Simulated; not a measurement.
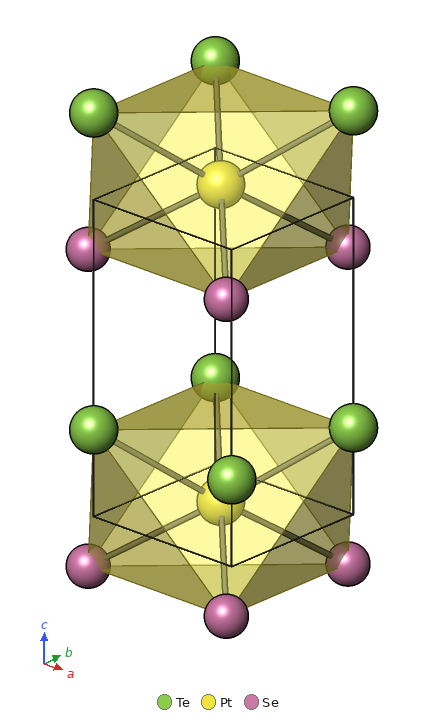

This polyhedral model is shown slightly off an axis. One conventional unit cell is framed, with atoms on its boundary repeated. Some atoms of the next cells are drawn as well. Cell: a = 3.92 Å, b = 3.92 Å, c = 4.91 Å, α = 90.00°, β = 90.00°, γ = 120.00°.

Source of the structure: a structure listed in the Materials Project. Earlier steps of the study may have refined or changed the cell and positions. A calculation with the program used it as input.

Give a description of the structure.

Formula: TePtSe. The symmetry is that of P3m1 (No. 156), on a primitive hexagonal lattice. One cell contains 1 Te, 1 Pt, 1 Se, 3 atoms in all. Each Te atom is coordinated by three Pt in a trigonal pyramidal arrangement at about 2.7 Å. Pt is coordinated by three Te and three Se in a distorted octahedral arrangement (about 2.7 Å to Te, 2.6 Å to Se). The Se atoms are each bonded to three Pt in a trigonal pyramidal arrangement at about 2.6 Å. The contacts within bonding distance build TePtSe layers parallel to (001).

Computational set-up: unnamed code, DFT PBEsol, scalar-relativistic, plane waves, PAW, an energy cutoff of 420 eV, a 12×12×8 k-point grid, Gaussian smearing of 0.1 eV, no spin polarisation.

Does it come out as a metal, or with a gap?

No gap: in this calculation bands cross the Fermi level.

Predict the Bader charges.

Te +0.45 e; Pt -0.27 e; Se -0.17 e.

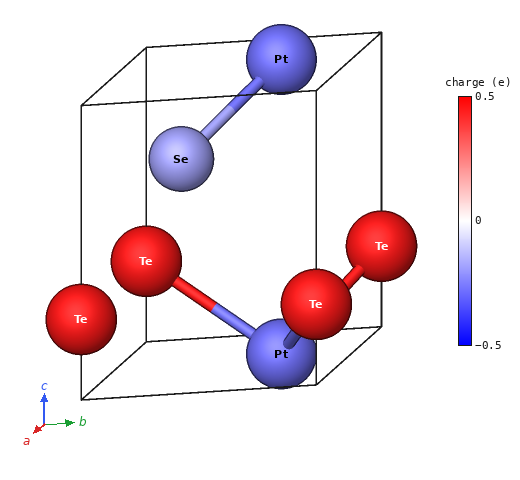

The atoms coloured by those charges. The run's cell of 3 atoms is drawn.

Is this the optimised geometry for these settings?

No. The largest force is 0.22 eV/Å. The pressure is -1.0 GPa, so the cell would contract.

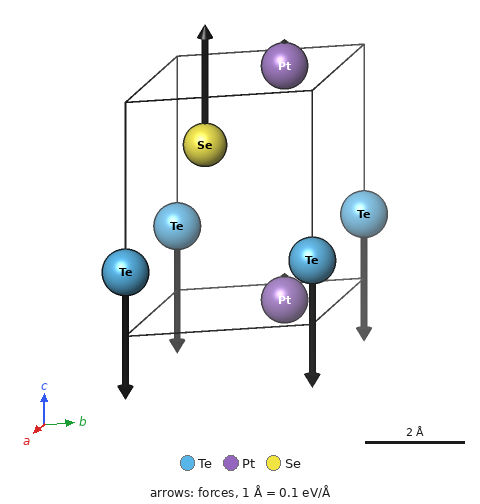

The forces as arrows. The run's cell of 3 atoms is drawn.

Run time: the PBEsol single point behind this (3 atoms in its input) took 97 s (wall time) on one thread (processor not recorded). The program was a development build.
